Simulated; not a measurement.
**Mending a geometry relaxation on TaF3**

System: TaF3 (4 atoms in the cell).
Method of run A: DFT PBE, scalar-relativistic, plane waves, norm-conserving potentials.

The structure derives from an entry of the Crystallography Open Database. Text and figures count atoms from 1; the logs count them from 0 in places.

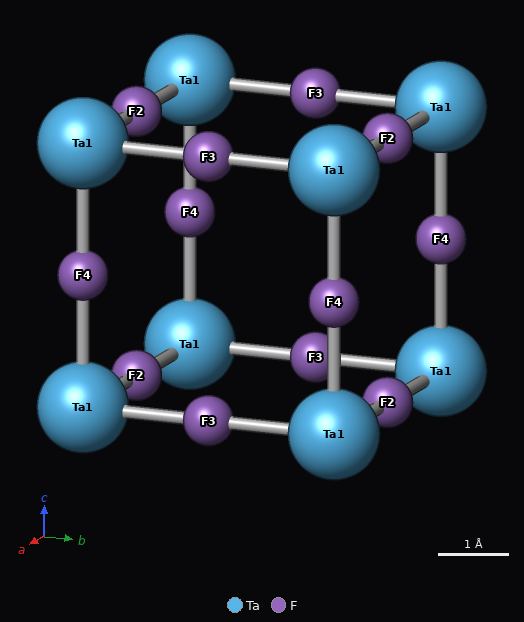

**Figure 1.** The starting structure (ball-and-stick view of the cell of the calculation, seen slightly off an axis; atoms are numbered from 1 in the order of the input).

**The input, run A**
```yaml
crystal:
  lattice:
    - [3.9012, 0.0, 0.0]
    - [0.0, 3.9012, 0.0]
    - [0.0, 0.0, 3.9012]
  atoms:
    - { symbol: Ta, position: [0.0, 0.0, 0.0] }
    - { symbol: F, position: [0.5, 0.0, 0.0] }
    - { symbol: F, position: [0.0, 0.5, 0.0] }
    - { symbol: F, position: [0.0, 0.0, 0.5] }
  symmetry: { time_reversal: false }
basis:
  ecutwfc: "19 Ry"
kpoints:
  mp_grid: { kspacing: 0.9 }
hamiltonian:
  xc: pbe
  pseudopotentials: { kind: nc }
scf:
  occupations: { method: gaussian, width: 0.1 }
  max_iter: 30
  convergence: { dr2_threshold: "1e-9 eV" }
output:
  forces: true
  stress: true
  eigenvalues: true
relax:
  adjacent_minimum: "off"
  f_tol: 0.009
  max_steps: 5
```

Command:
```bash
dft run input.yaml --threads 1 --pin off --max-ram 1331MiB --backend cpu --events-out ev --progress --plain --runs-dir out
```

Hardware: 1 CPU thread, shared host.

**Output (run A)**
```
Error: inconsistent input (crystal.symmetry.time_reversal, crystal.symmetry.detect): time_reversal: false is refused where crystal.symmetry.detect is not typed false — with detection left on, false cannot take time reversal from the run: detection, or the section that takes its place, decides whether it is kept; type detect: false (a key that needs symmetry detection or time reversal refuses this as the deck is read) to solve every point of the mesh, or of kpoints.list, by itself, or drop time_reversal
```

Q: What should be changed in this input?

A: The program refused the input: “inconsistent input (crystal.symmetry.time_reversal, crystal.symmetry.detect): time_reversal: false is refused where crystal.symmetry.detect is not typed false — with detection left on, false cannot take time reversal from the run: detection, or the section that takes its place, decides whether it is kept …”

A run of the same system that converges differs from this input as follows (lines with − go, lines with + come):
```diff
-  symmetry: { time_reversal: false }
```

**Output, shortened to warnings, some set-up lines, iterations and results (run B)**
```
Warning: basis.ecutwfc = 258.508169336886 eV is below the records' recommended 1320 eV, and the density's cutoff is lower with it unless basis.ecutrho_ratio is high enough to keep the records' density cutoff: compare with a run at a higher cutoff
Warning: output.stress: scf.convergence.dr2_threshold = 1e-9 eV is looser than the 4e-10 eV advised for a printed stress (1e-10 eV for each atom of the cell: 4). What an SCF threshold leaves in a stress goes as its square root, and in the free energy as the threshold itself, and one threshold admits the most on a small cell: of the crystals measured, under no hybrid functional and no lock of the …
Basis set: ecut = 258.508169336886 eV, 587 PW (Γ), exchange–correlation on 48×48×48 points (8 copies of the dense FFT grid, shifted against one another)
Symmetry: 48 space group operations
k-points: 4 of 8
Initial density: superposition of atomic densities (chi_scale 0.1, normalization cell, long waves kept (reshape's long-wave potential 0.01 eV rms))
[...]
SCF iter   1: F=—  HF=-9526.496383 eV  |F-HF|=—  |Δ(HF+E_count)|=         —  Δρ=1.22e0  dr2=4.61e2  ethr=3.10e-3  ⟨swp⟩=8.8  Hψ=659  notcnv=0
SCF iter   2: F=—  HF=-9393.263288 eV  |F-HF|=—  |Δ(HF+E_count)|=    1.33e2  Δρ=5.70e-1  dr2=6.55e1  ethr=3.10e-3  ⟨swp⟩=3.8  Hψ=389  notcnv=0  defer=2
SCF iter   3: F=—  HF=-9374.149872 eV  |F-HF|=—  |Δ(HF+E_count)|=    1.91e1  Δρ=1.69e-1  dr2=1.09e1  ethr=3.10e-3  ⟨swp⟩=4.0  Hψ=370  notcnv=0  defer=1
SCF iter   4: F=—  HF=-9371.094940 eV  |F-HF|=—  |Δ(HF+E_count)|=    3.05e0  Δρ=4.78e-2  dr2=6.05e-1  ethr=3.10e-3  ⟨swp⟩=2.8  Hψ=250  notcnv=0  defer=1
SCF iter   5: F=—  HF=-9371.133484 eV  |F-HF|=—  |Δ(HF+E_count)|=   3.85e-2  Δρ=1.28e-2  dr2=2.90e-2  ethr=1.26e-3  ⟨swp⟩=2.0  Hψ=219  notcnv=0  defer=1
[... 12 lines ...]
SCF iter  18: F=—  HF=-9371.216890 eV  |F-HF|=—  |Δ(HF+E_count)|=   1.63e-6  Δρ=3.06e-5  dr2=1.86e-7  ethr=1.19e-9  ⟨swp⟩=2.2  Hψ=167  notcnv=0  defer=1
SCF iter  19: F=—  HF=-9371.216890 eV  |F-HF|=—  |Δ(HF+E_count)|=   3.02e-7  Δρ=4.49e-6  dr2=3.27e-9  ethr=3.87e-10  ⟨swp⟩=2.2  Hψ=179  notcnv=0  defer=1
SCF iter  20: F=-9371.216890 eV  HF=-9371.216890 eV  |F-HF|=0.00e0  |Δ(HF+E_count)|=   4.69e-9  Δρ=9.80e-7  dr2=2.59e-10  ethr=2.08e-12  ⟨swp⟩=6.0  Hψ=486  notcnv=0
SCF 1 converged in 20 iterations: F = -9371.216890 eV  dr2 = 2.59e-10
relax step   1: F+E_penalty+E_count = -9371.21689002 eV  Δ(F+E_penalty+E_count) = +0.000e0 eV  max|allowed force component| = 3.991e-25 eV/Å  Δτ_max = 0.0000 Å  (20 SCF …
SCF converged after 20 iterations
Free energy (F): -9371.216890 eV
Harris-Foulkes:  -9371.216890 eV  (|F-HF|=0.00e0)
Internal energy: -9371.204232 eV  (E = F + TS)
E sigma→0 (E₀):  -9371.210561 eV
Entropy (-TS):   -0.012658 eV (-3.164 meV/atom)
Fermi energy:    12.471862 eV
--- Per-component energies (eV) ---
  E_band       = -524.251859
  E_kinetic    = 2856.998629
  E_local      = -8534.066687  (includes V_loc(G=0)·N_el)
  E_nonlocal   = 53.156239
  E_hartree    = 3083.999606
  E_xc         = -1727.410622
  E_vxc        = -1068.340528  (∫ρ·V_xc dr)
  E_ewald      = -5103.881397
  E_smearing   = -0.012658  (= −TS)
  E_closure    = -0.000000  (closes the sum)
  Σ components = -9371.216890   (vs F -9371.216890, Δ=0.00e0)
--- Forces (eV/Å), atoms counted from 1 ---
  atom   1  Ta     0.00000000    -0.00000000     0.00000000
  atom   2  F      0.00000000     0.00000000     0.00000000
  atom   3  F     -0.00000000     0.00000000     0.00000000
  atom   4  F     -0.00000000    -0.00000000     0.00000000
  max |Σ_I F_I| component: 4.72e-25 eV/Å
--- Stress (GPa, compression-positive) ---
       24.434143       0.000000       0.000000
        0.000000      24.434143       0.000000
        0.000000       0.000000      24.434143
  P = ⅓ Tr σ = 24.4341 GPa (244.341 kbar)
--- Relaxed structure (1 steps of the walk, 1 accepted, 0 SCFs on fresh bases) ---
  F+E_penalty+E_count = -9371.21689002 eV   max|allowed force component| = 3.991e-25 eV/Å
  atoms:
    - { symbol: Ta, position: [0.0, 0.0, 0.0] }
    - { symbol: F, position: [0.49999999999999994, 0.0, 0.0] }
    - { symbol: F, position: [0.0, 0.49999999999999994, 0.0] }
    - { symbol: F, position: [0.0, 0.0, 0.49999999999999994] }
```

**The two runs side by side**

| quantity | run A | run B |
| --- | --- | --- |
| outcome | refused | converged |
| free energy per atom (eV) | – | −2342.8042 |
| gap on the mesh (eV) | – | 0.00 |
| pressure (GPa) | – | 24.43 |
| volume per atom (Å³) | – | 14.84 |
| largest force (eV/Å) | – | 0.000 |
| SCF iterations | – | 20 |
| irreducible k-points | – | 4 |
| plane waves at Γ | – | 587 |

Notes on run B: The program warns: the cutoff is below the recommended one; the SCF threshold is looser than advised for the printed stress. Spin–orbit coupling is left out, which matters for Ta.
